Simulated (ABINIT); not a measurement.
## Run report: AlRu, optical-spectrum calculation (part 1 of 2)

The run: optical-spectrum calculation of AlRu (2 atoms in the cell). Method and program: Kohn-Sham DFT of a periodic cell, LDA, PseudoDojo NC SR LDA v0.4.1 standard, no spin polarisation (ABINIT 10.8.3).

The structure derives from an entry of the Crystallography Open Database.

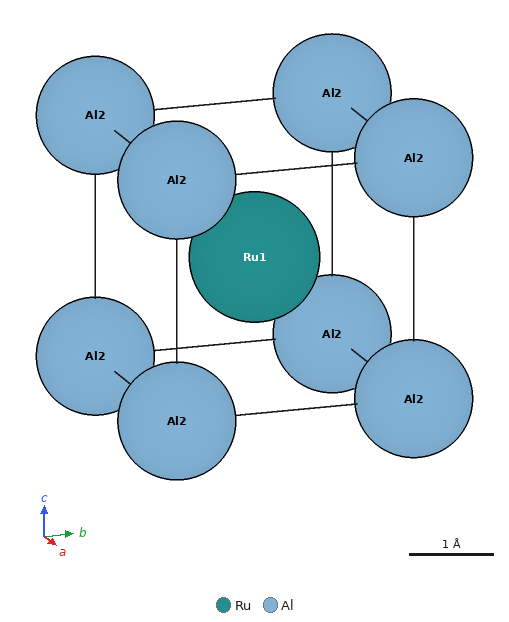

The structure (spheres-only view of the cell of the calculation, seen slightly off an axis; atoms are numbered from 1 in the order of the input). An atom can appear more than once, as a periodic image.

Summary

| quantity | value |
| --- | --- |
| outcome | converged |
| space group (tolerance 0.01 Å) | Pm-3m (221) |
| electrons treated | 19 |
| free energy | −2817.6172 eV |
| Fermi energy | 12.828 eV |
| pressure | −9.51 GPa |
| largest force (length of the vector) | under 0.001 eV/Å |
| hardware | 1 thread of Intel Xeon @ 2.50GHz (Skylake/Cascade Lake), 32 GiB of memory available, shared host |

Remarks

Points of doubt noted for this run: cutoff too low for stress; no intraband term. The cell is under a tension of 9.5 GPa at this level, so it is not at its equilibrium volume.

Input file
```
# Datasets
ndtset 3

# Pseudopotentials
pp_dirpath "./"
pseudos "Ru.upf, Al.upf"

# Structure
acell 3*1.0
rprim
     5.6533046744     0.0000000000     0.0000000000
     0.0000000000     5.6533046744     0.0000000000
     0.0000000000     0.0000000000     5.6533046744
ntypat 2
znucl 44 13
natom 2
typat 1 2
xred
            1/2            1/2            1/2
            0.0            0.0            0.0

# Plane-wave basis
ecut 35.0

# k points
ngkpt 16 16 16
nshiftk 1
shiftk 0.5 0.5 0.5
istwfk *1

# Exchange and correlation
ixc 7

# Bands and occupations
occopt 3
tsmear 0.00734986

# SCF cycle
nstep 80

# Output
iomode 3
prteig 0
prtebands 0

# Dataset 1: ground state
nband1 14
tolvrs1 1.0e-12
prtden1 1
prtwf1 0
kptopt1 1

# Dataset 2: empty bands at fixed density
iscf2 -3
getden2 1
nband2 20
nbdbuf2 4
tolwfr2 1.0e-12
nstep2 120
prtden2 0
kptopt2 1

# Dataset 3: wave functions and velocity matrix elements in the full zone
optdriver3 8
wfk_task3 "wfk_optics_fullbz"
getwfk3 2
nband3 16
kptopt3 1
prtevk3 1
inclvkb3 2
```

File optic.abi
```
&FILES
 ddkfile_1 = 'runo_DS3_1_EVK.nc',
 ddkfile_2 = 'runo_DS3_2_EVK.nc',
 ddkfile_3 = 'runo_DS3_3_EVK.nc',
 wfkfile = 'runo_DS3_WFK.nc'
/
&PARAMETERS
 broadening = 0.007350,
 domega = 0.002,
 maxomega = 0.8,
 scissor = 0.000000,
 tolerance = 0.002
/
&COMPUTATIONS
 num_lin_comp = 1,
 lin_comp = 11,
 num_nonlin_comp = 0
/
```

Command:
```bash
abinit run.abi > log 2>&1
optic optic.abi > optic.log 2>&1
```

Log
```
.Version 10.8.3 of ABINIT
 DATASET    1 : space group Pm -3 m (#221); Bravais cP (primitive cubic)
================================================================================
 Values of the parameters that define the memory need for DATASET  1.
     intxc =       0    ionmov =       0      iscf =       7    lmnmax =       6
     lnmax =       6     mgfft =      32  mpssoang =       3    mqgrid =    3001
     natom =       2  nloc_mem =       1    nspden =       1   nspinor =       1
    nsppol =       1      nsym =      48    n1xccc =    2501    ntypat =       2
    occopt =       3   xclevel =       1
       mpw =        1806          nfft =       32768          nkpt =         120
================================================================================
================================================================================

 DATASET    2 : space group Pm -3 m (#221); Bravais cP (primitive cubic)
================================================================================
 Values of the parameters that define the memory need for DATASET  2.
     intxc =       0    ionmov =       0      iscf =      -3    lmnmax =       6
     lnmax =       6     mgfft =      32  mpssoang =       3    mqgrid =    3001
     natom =       2  nloc_mem =       1    nspden =       1   nspinor =       1
    nsppol =       1      nsym =      48    n1xccc =    2501    ntypat =       2
    occopt =       3   xclevel =       1
       mpw =        1806          nfft =       32768          nkpt =         120
================================================================================
================================================================================

 DATASET    3 : space group Pm -3 m (#221); Bravais cP (primitive cubic)
================================================================================
 Values of the parameters that define the memory need for DATASET  3.
     intxc =       0    ionmov =       0      iscf =       7    lmnmax =       6
     lnmax =       6     mgfft =      32  mpssoang =       3    mqgrid =    3001
     natom =       2  nloc_mem =       1    nspden =       1   nspinor =       1
    nsppol =       1      nsym =      48    n1xccc =    2501    ntypat =       2
    occopt =       3   xclevel =       1
       mpw =        1806          nfft =       32768          nkpt =         120
================================================================================
================================================================================

--------------------------------------------------------------------------------
------------- Echo of variables that govern the present computation ------------
--------------------------------------------------------------------------------
 -outvars: echo values of preprocessed input variables --------
            acell      1.0000000000E+00  1.0000000000E+00  1.0000000000E+00 Bohr
              amu      1.01070000E+02  2.69815390E+01
             ecut      3.50000000E+01 Hartree
           getden1          0
           getden2          1
           getden3          0
           getwfk1          0
           getwfk2          0
           getwfk3          2
             iscf1          7
             iscf2         -3
             iscf3          7
              ixc           7
           jdtset        1    2    3
                       outvar_i_n : Printing only first  50 k-points.
         kptrlatt       16    0    0      0   16    0      0    0   16
          kptrlen      9.04528748E+01
            natom           2
            nband1         14
            nband2         20
            nband3         16
           nbdbuf1          0
           nbdbuf2          4
           nbdbuf3          0
           ndtset           3
            ngfft          32      32      32
             nkpt         120
            nstep1         80
            nstep2        120
            nstep3         80
             nsym          48
           ntypat           2
                       prtocc : prtvol=0, do not print more k-points.
                       prtocc : prtvol=0, do not print more k-points.
                       prtocc : prtvol=0, do not print more k-points.
           occopt           3
        optdriver1          0
        optdriver2          0
        optdriver3          8
           prtden1          1
           prtden2          0
           prtden3          1
        prtebands           0
           prteig           0
           prtevk1          0
           prtevk2          0
           prtevk3          1
            prtwf1          0
            prtwf2          1
            prtwf3          1
            rprim      5.6533046744E+00  0.0000000000E+00  0.0000000000E+00
                       0.0000000000E+00  5.6533046744E+00  0.0000000000E+00
                       0.0000000000E+00  0.0000000000E+00  5.6533046744E+00
           shiftk      5.00000000E-01  5.00000000E-01  5.00000000E-01
          spgroup         221
           tolvrs1     1.00000000E-12
           tolvrs2     0.00000000E+00
           tolvrs3     0.00000000E+00
           tolwfr1     0.00000000E+00
           tolwfr2     1.00000000E-12
           tolwfr3     0.00000000E+00
           tsmear      7.34986000E-03 Hartree
            typat      1  2
         wfk_task1          0
         wfk_task2          0
         wfk_task3          7
                       outvars : Printing only first  50 k-points.
           xangst      1.4957999990E+00  1.4957999990E+00  1.4957999990E+00
                       0.0000000000E+00  0.0000000000E+00  0.0000000000E+00
            xcart      2.8266523372E+00  2.8266523372E+00  2.8266523372E+00
                       0.0000000000E+00  0.0000000000E+00  0.0000000000E+00
             xred      5.0000000000E-01  5.0000000000E-01  5.0000000000E-01
                       0.0000000000E+00  0.0000000000E+00  0.0000000000E+00
            znucl       44.00000   13.00000

================================================================================

 chkinp: Checking input parameters for consistency, jdtset=   1.

 chkinp: Checking input parameters for consistency, jdtset=   2.

 chkinp: Checking input parameters for consistency, jdtset=   3.

================================================================================
== DATASET  1 ==================================================================

--- !DatasetInfo
iteration_state: {dtset: 1, }
dimensions: {natom: 2, nkpt: 120, mband: 14, nsppol: 1, nspinor: 1, nspden: 1, mpw: 1806, }
cutoff_energies: {ecut:  35.0, pawecutdg:  -1.0, }
electrons: {nelect:   1.90000000E+01, charge:   0.00000000E+00, occopt:   3.00000000E+00, tsmear:   7.34986000E-03, }
meta: {optdriver: 0, ionmov: 0, optcell: 0, iscf: 7, paral_kgb: 0, }
...

 Exchange-correlation functional for the present dataset will be:
  LDA: Perdew-Wang 92 LSD fit to Ceperley-Alder data - ixc=7
  J.P.Perdew and Y.Wang, PRB 45, 13244 (1992)

 Real(R)+Recip(G) space primitive vectors, cartesian coordinates (Bohr,Bohr^-1):
 R(1)=  5.6533047  0.0000000  0.0000000  G(1)=  0.1768877  0.0000000  0.0000000
 R(2)=  0.0000000  5.6533047  0.0000000  G(2)=  0.0000000  0.1768877  0.0000000
 R(3)=  0.0000000  0.0000000  5.6533047  G(3)=  0.0000000  0.0000000  0.1768877
 Unit cell volume ucvol=  1.8067879E+02 bohr^3
 Angles (23,13,12)=  9.00000000E+01  9.00000000E+01  9.00000000E+01 degrees

 getcut: wavevector=  0.0000  0.0000  0.0000  ngfft=  32  32  32
         ecut(hartree)=     35.000   => boxcut(ratio)=   2.12544

--- Pseudopotential description ------------------------------------------------
- pspini: atom type   1  psp file is ./Ru.upf
  44.00000  16.00000  180309                  znucl, zion, pspdat
12 -1012 2 -1 1548                            pspcod,pspxc,lmax,lloc,mmax
     nproj     2     2     2

- pspini: atom type   2  psp file is ./Al.upf
  13.00000   3.00000  180309                  znucl, zion, pspdat
12 -1012 2 -1 1854                            pspcod,pspxc,lmax,lloc,mmax
     nproj     2     2     2

   3.96708226E+02                                ecore*ucvol(ha*bohr**3)
--------------------------------------------------------------------------------

================================================================================

--- !BeginCycle
iteration_state: {dtset: 1, }
solver: {iscf: 7, nstep: 80, nline: 4, wfoptalg: 0, }
tolerances: {tolvrs: 1.00E-12, }
...

     iter   Etot(hartree)      deltaE(h)  residm     vres2
 ETOT  1  -103.37934495598    -1.034E+02 2.598E-01 2.395E+02
 ETOT  2  -103.29575392663     8.359E-02 4.633E-02 8.534E+02
 ETOT  3  -103.54501693966    -2.493E-01 1.853E-02 1.966E+00
 ETOT  4  -103.54552086762    -5.039E-04 6.913E-03 9.832E-03
 ETOT  5  -103.54552333547    -2.468E-06 6.978E-03 2.811E-03
 ETOT  6  -103.54552403986    -7.044E-07 5.136E-03 2.132E-05
 ETOT  7  -103.54552404623    -6.376E-09 8.025E-04 2.748E-08
 ETOT  8  -103.54552404624    -1.029E-11 3.274E-03 4.458E-10
 ETOT  9  -103.54552404624     1.705E-12 7.671E-04 9.477E-12
 ETOT 10  -103.54552404624    -1.421E-12 1.939E-03 3.405E-15

 At SCF step   10       vres2   =  3.40E-15 < tolvrs=  1.00E-12 =>converged.

 Cartesian components of stress tensor (hartree/bohr^3)
  sigma(1 1)=  3.23369429E-04  sigma(3 2)=  0.00000000E+00
  sigma(2 2)=  3.23369429E-04  sigma(3 1)=  0.00000000E+00
  sigma(3 3)=  3.23369429E-04  sigma(2 1)=  0.00000000E+00
```
